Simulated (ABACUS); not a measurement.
Geometry relaxation, with input and output: HgSe (part 1 of 3)

- system: HgSe (2 atoms in the cell)
- method: Kohn-Sham DFT of a periodic cell, LDA, PseudoDojo NC SR 0.4.1 LDA stringent, no spin polarisation (ABACUS 3.10.1)

The structure derives from an entry of the Crystallography Open Database.

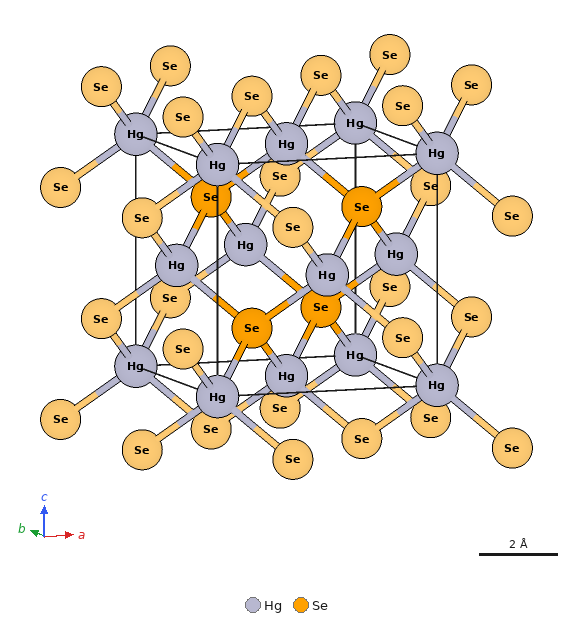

**Figure 1.** The structure as given in the input (ball-and-stick view of the cell 4 times as large as that of the calculation, set on its symmetry axes, seen slightly off an axis; neighbours outside the cell are drawn fainter).

Input file
```
INPUT_PARAMETERS
suffix              HgSe
calculation         cell-relax
basis_type          pw
pseudo_dir          ./
symmetry            1
dft_functional      pz
ecutwfc             105
pseudo_rcut         10
nspin               1
nbands              27
ks_solver           dav
smearing_method     fd
smearing_sigma      0.00367493
scf_thr             1e-08
scf_nmax            100
mixing_type         broyden
mixing_beta         0.7
cal_force           1
cal_stress          1
relax_nmax          60
force_thr_ev        0.005
relax_method        cg
out_stru            1
stress_thr          0.2
kpar                4
```

File STRU
```
ATOMIC_SPECIES
Hg 200.5920 Hg.upf
Se 78.9710 Se.upf

LATTICE_CONSTANT
1.8897261246

LATTICE_VECTORS
0.0000000000 3.0390000000 3.0390000000
3.0390000000 0.0000000000 3.0390000000
3.0390000000 3.0390000000 0.0000000000

ATOMIC_POSITIONS
Direct

Hg
0.0
1
0.0000000000 0.0000000000 0.0000000000 1 1 1

Se
0.0
1
0.7500000000 0.7500000000 0.7500000000 1 1 1
```

File KPT
```
K_POINTS
0
Gamma
6 6 6 0 0 0
```

Hardware: 4 threads of Intel Xeon (Granite Rapids), 16 GiB of memory available, shared host.

Run as:
```bash
OMP_NUM_THREADS=1 mpirun -np 4 abacus > log
```

What the program printed
```
ABACUS v3.10.1

               Atomic-orbital Based Ab-initio Computation at UStc

 ------------------------------------------------------------------------------------

 READING GENERAL INFORMATION
                           global_out_dir = OUT.HgSe/
                           global_in_card = INPUT
                               pseudo_dir = ./
                              orbital_dir =
                                    DSIZE = 4
                                    GSIZE = 1

 READING UNITCELL INFORMATION
                                    ntype = 2
                  lattice constant (Bohr) = 1.88973
              lattice constant (Angstrom) = 1

 READING ATOM TYPE 1
                               atom label = Hg
                      L=0, number of zeta = 1
                      L=1, number of zeta = 1
                      L=2, number of zeta = 1
             number of atom for this type = 1

 READING ATOM TYPE 2
                               atom label = Se
                      L=0, number of zeta = 1
                      L=1, number of zeta = 1
                      L=2, number of zeta = 1
             number of atom for this type = 1

                        TOTAL ATOM NUMBER = 2
DIRECT COORDINATES
    atom                   x                   y                   z     mag                  vx                  vy                  vz
taud_Hg1            0.0000000000        0.0000000000        0.0000000000  0.0000        0.0000000000        0.0000000000        0.0000000000
taud_Se1            0.7500000000        0.7500000000        0.7500000000  0.0000        0.0000000000        0.0000000000        0.0000000000

                          Volume (Bohr^3) = 378.808
                             Volume (A^3) = 56.1334

 Lattice vectors: (Cartesian coordinate: in unit of a_0)
                   +0              +3.039              +3.039
               +3.039                  +0              +3.039
               +3.039              +3.039                  +0
 Reciprocal vectors: (Cartesian coordinate: in unit of 2 pi/a_0)
            -0.164528           +0.164528           +0.164528
            +0.164528           -0.164528           +0.164528
            +0.164528           +0.164528           -0.164528
 The esolver type has been set to : ksdft_pw

                PAO radial cut off (Bohr) = 10

 Read in pseudopotential file is Hg.upf
                     pseudopotential type = NC
          exchange-correlation functional = SLAPWNOGXNOGC
                 nonlocal core correction = 1
                        valence electrons = 20
                                     lmax = 3
                           number of zeta = 4
                     number of projectors = 7
                           L of projector = 0
                           L of projector = 0
                           L of projector = 1
                           L of projector = 1
                           L of projector = 2
                           L of projector = 2
                           L of projector = 3
 XC functional updated to : pz
          exchange-correlation functional = PZ
                PAO radial cut off (Bohr) = 10

 Read in pseudopotential file is Se.upf
                     pseudopotential type = NC
          exchange-correlation functional = SLAPWNOGXNOGC
                 nonlocal core correction = 1
                        valence electrons = 24
                                     lmax = 2
                           number of zeta = 5
                     number of projectors = 6
                           L of projector = 0
                           L of projector = 0
                           L of projector = 1
                           L of projector = 1
                           L of projector = 2
                           L of projector = 2
 XC functional updated to : pz
          exchange-correlation functional = PZ
     initial pseudo atomic orbital number = 23

 SETUP THE ELECTRONS NUMBER
            electron number of element Hg = 20
      total electron number of element Hg = 20
            electron number of element Se = 24
      total electron number of element Se = 24
            AUTOSET number of electrons:  = 44
                           occupied bands = 22
                                   NBANDS = 27
                                   NLOCAL = 18

%%%%%%%%%%%%%%%%%%%%%%%%%%%%%%%%%%%%%%%%%%%%%%%%%%%%%%%%%%%%%%%%%%%%%%%%%%%%%%%%%%%%%%%%%%%%%%%%%%%%%%%%%%
 Warning: the number of valence electrons in pseudopotential > 12 for Hg: [Xe] 4f14 5d10 6s2
 Warning: the number of valence electrons in pseudopotential > 6 for Se: [Ar] 3d10 4s2 4p4
 Pseudopotentials with additional electrons can yield (more) accurate outcomes, but may be less efficient.
 If you're confident that your chosen pseudopotential is appropriate, you can safely ignore this warning.
%%%%%%%%%%%%%%%%%%%%%%%%%%%%%%%%%%%%%%%%%%%%%%%%%%%%%%%%%%%%%%%%%%%%%%%%%%%%%%%%%%%%%%%%%%%%%%%%%%%%%%%%%%

 SETUP THE PLANE WAVE BASIS
 energy cutoff for charge/potential (unit:Ry) = 420
            fft grid for charge/potential = [ 54, 54, 54 ]
                        fft grid division = [ 1, 1, 1 ]
        big fft grid for charge/potential = [ 54, 54, 54 ]
                                     nbxx = 157464
                                     nrxx = 157464

 SETUP PLANE WAVES FOR CHARGE/POTENTIAL
                    number of plane waves = 55345
                         number of sticks = 1915

 PARALLEL PW FOR CHARGE/POTENTIAL
     PROC   COLUMNS(POT)             PW
        1           1915          55345
 --------------- sum -------------------
        1           1915          55345
                            number of |g| = 471
                                  max |g| = 37.9784
                                  min |g| = 0

----------- Double Check Mixing Parameters Begin ------------
mixing_type: broyden
mixing_beta: 0.7
mixing_gg0: 1
mixing_gg0_min: 0.1
mixing_ndim: 8
----------- Double Check Mixing Parameters End ------------

 LATTICE VECTORS: (CARTESIAN COORDINATE: IN UNIT OF A0)
                   +0              +3.039              +3.039
               +3.039                  +0              +3.039
               +3.039              +3.039                  +0
                       right hand lattice = 1
                                   NORM_A = 4.2978
                                   NORM_B = 4.2978
                                   NORM_C = 4.2978
                           ALPHA (DEGREE) = 60
                           BETA  (DEGREE) = 60
                           GAMMA (DEGREE) = 60

 The lattice vectors have been changed (STRU_SIMPLE.cif)

(for optimal symmetric configuration:)
                             BRAVAIS TYPE = 3
                     BRAVAIS LATTICE NAME = 03. Cubic F (face-centered)
                                    ibrav = 3
                                    IBRAV = 3
                                  BRAVAIS = FACE CENTERED CUBIC
                       LATTICE CONSTANT A = 6.078
Original cell was already a primitive cell.
                        ROTATION MATRICES = 48
              PURE POINT GROUP OPERATIONS = 24
                   SPACE GROUP OPERATIONS = 24
                                       C2 = 3
                                       C3 = 8
                                       C4 = 0
                                       C6 = 0
                                       S1 = 6
                                       S3 = 0
                                       S4 = 6
                                       S6 = 0
                              POINT GROUP = T_d
                                       C2 = 3
                                       C3 = 8
                                       C4 = 0
                                       C6 = 0
                                       S1 = 6
                                       S3 = 0
                                       S4 = 6
                                       S6 = 0
               POINT GROUP IN SPACE GROUP = T_d

 SETUP K-POINTS
                                    nspin = 1
                   Input type of k points = Monkhorst-Pack(Gamma)
                                   nkstot = 216
                       right hand lattice = 1
(for reciprocal lattice: )
                             BRAVAIS TYPE = 2
                     BRAVAIS LATTICE NAME = 02. Cubic I (body-centered)
                                    ibrav = 2
                       right hand lattice = 1
(for k-lattice: )
                             BRAVAIS TYPE = 2
                     BRAVAIS LATTICE NAME = 02. Cubic I (body-centered)
                                    ibrav = 2
                       right hand lattice = 1
                        ROTATION MATRICES = 48
                               nkstot_ibz = 16
K-POINTS REDUCTION ACCORDING TO SYMMETRY
     IBZ    DIRECT_X    DIRECT_Y    DIRECT_Z  WEIGHT  ibz2bz
       1  0.00000000  0.00000000  0.00000000  0.0046       0
       2  0.16666667  0.16666667  0.16666667  0.0370       1
       3  0.33333333  0.33333333  0.33333333  0.0370       2
       4  0.50000000  0.50000000  0.50000000  0.0185       3
       5  0.16666667  0.16666667  0.00000000  0.0278       7
       6  0.33333333  0.33333333  0.16666667  0.1111       8
       7  0.50000000  0.50000000  0.33333333  0.1111       9
       8  0.50000000  0.33333333  0.33333333  0.1111      10
       9  0.33333333  0.16666667  0.16666667  0.0556      11
      10  0.33333333  0.33333333  0.00000000  0.0278      14
      11  0.50000000  0.50000000  0.16666667  0.1111      15
      12 -0.33333333  0.33333333  0.33333333  0.0556      16
      13  0.50000000  0.50000000  0.00000000  0.0139      21
      14  0.50000000  0.33333333  0.16666667  0.1111      51
      15  0.50000000  0.33333333 -0.33333333  0.1111      52
      16  0.50000000  0.33333333 -0.16666667  0.0556      58

                               nkstot now = 16
[... K-POINTS DIRECT COORDINATES: 16 rows ...]

           k-point number in this process = 4
       minimum distributed K point number = 4
[... stars of the k points ...]

[... K-POINTS CARTESIAN COORDINATES: 4 rows ...]

[... K-POINTS DIRECT COORDINATES: 4 rows ...]

 SETUP PLANE WAVES FOR WAVE FUNCTIONS
     energy cutoff for wavefunc (unit:Ry) = 105
              fft grid for wave functions = [ 54, 54, 54 ]
                    number of plane waves = 7823
                         number of sticks = 517

 PARALLEL PW FOR WAVE FUNCTIONS
     PROC   COLUMNS(POT)             PW
        1            517           7823
 --------------- sum -------------------
        1            517           7823

 SETUP NONLOCAL PSEUDOPOTENTIALS IN PLANE WAVE BASIS
 Hg non-local projectors:
 projector 1 L=0
 projector 2 L=0
 projector 3 L=1
 projector 4 L=1
 projector 5 L=2
 projector 6 L=2
 projector 7 L=3
 Se non-local projectors:
 projector 1 L=0
 projector 2 L=0
 projector 3 L=1
 projector 4 L=1
 projector 5 L=2
 projector 6 L=2
      TOTAL NUMBER OF NONLOCAL PROJECTORS = 43

 Init Non-Local PseudoPotential table :
 Init Non-Local-Pseudopotential done.

                                     npwx = 6934

 Make real space PAO into reciprocal space.
       max mesh points in Pseudopotential = 1001
     dq(describe PAO in reciprocal space) = 0.01
                                    max q = 2057

 number of pseudo atomic orbitals for Hg is 4
WARNING: norm of atomic wavefunction # 4 of atomic type Hg is 0.999987, renormalized

 number of pseudo atomic orbitals for Se is 5
WARNING: norm of atomic wavefunction # 5 of atomic type Se is 0.999992, renormalized

 -------------------------------------------
 STEP OF RELAXATION : 1
 -------------------------------------------
                                 init_chg = atomic

 PW ALGORITHM --------------- ION=   1  ELEC=   1--------------------------------

 Notice: Threshold on eigenvalues was too large.
 hsover_error=0.44 > DRHO=0.0647787
 Origin diag ethr = 0.01
 New diag ethr = 0.000147224

 Density error is 0.0663200789991
                          Error Threshold = 0.000147224329249
----------------------------------------------------------
     Energy           Rydberg                 eV
----------------------------------------------------------
 E_KohnSham     -1016.3665334926     -13828.3761120068
 E_Harris       -1016.2549041935     -13826.8573174752
 E_Fermi        0.6618070119         9.0043463380
----------------------------------------------------------

 PW ALGORITHM --------------- ION=   1  ELEC=   2--------------------------------

 Density error is 0.0169189534505
                          Error Threshold = 0.000150727452271
----------------------------------------------------------
     Energy           Rydberg                 eV
----------------------------------------------------------
 E_KohnSham     -1016.3854791930     -13828.6338814855
 E_Harris       -1016.7135837421     -13833.0979728924
 E_Fermi        0.6793713349         9.2433212125
----------------------------------------------------------

 PW ALGORITHM --------------- ION=   1  ELEC=   3--------------------------------

 Density error is 0.000289989795411
                          Error Threshold = 3.8452166933e-05
----------------------------------------------------------
     Energy           Rydberg                 eV
----------------------------------------------------------
 E_KohnSham     -1016.3894132031     -13828.6874064384
 E_Harris       -1016.5707056751     -13831.1540170616
 E_Fermi        0.6740493598         9.1709120264
----------------------------------------------------------

 PW ALGORITHM --------------- ION=   1  ELEC=   4--------------------------------

 Density error is 1.05272065563e-05
                          Error Threshold = 6.59067716843e-07
----------------------------------------------------------
     Energy           Rydberg                 eV
----------------------------------------------------------
 E_KohnSham     -1016.3894656584     -13828.6881201297
 E_Harris       -1016.3151790084     -13827.6773984043
 E_Fermi        0.6733557479         9.1614749523
----------------------------------------------------------

 PW ALGORITHM --------------- ION=   1  ELEC=   5--------------------------------

 Density error is 5.50711163345e-07
                          Error Threshold = 2.39254694461e-08
----------------------------------------------------------
     Energy           Rydberg                 eV
----------------------------------------------------------
 E_KohnSham     -1016.3894676999     -13828.6881479060
 E_Harris       -1016.3954291951     -13828.7692582090
 E_Fermi        0.6737167143         9.1663861522
----------------------------------------------------------

 PW ALGORITHM --------------- ION=   1  ELEC=   6--------------------------------

 Density error is 4.21471928753e-08
                          Error Threshold = 1.25161628033e-09
----------------------------------------------------------
     Energy           Rydberg                 eV
----------------------------------------------------------
 E_KohnSham     -1016.3894677999     -13828.6881492667
 E_Harris       -1016.3911146350     -13828.7105556076
 E_Fermi        0.6736602586         9.1656180337
----------------------------------------------------------

 PW ALGORITHM --------------- ION=   1  ELEC=   7--------------------------------

 Density error is 4.13087911936e-09
                          Error Threshold = 9.57890747166e-11
----------------------------------------------------------
     Energy           Rydberg                 eV
----------------------------------------------------------
 E_KohnSham     -1016.3894678113     -13828.6881494217
 E_KS(sigma->0) -1016.3894315025     -13828.6876554143
 E_Harris       -1016.3885095570     -13828.6751117028
 E_band         -153.4371220326      -2087.6191443646
 E_one_elec     -835.5297775553      -11367.9658234248
 E_Hartree      395.3031784421       5378.3756643239
 E_xc           -119.5377209665      -1626.3941310783
 E_Ewald        -456.6250751139      -6212.7028712277
 E_entropy(-TS) -0.0000726177        -0.0009880147
 E_descf        0.0000000000         0.0000000000
 E_exx          0.0000000000         0.0000000000
 E_Fermi        0.6736709607         9.1657636433
----------------------------------------------------------
```
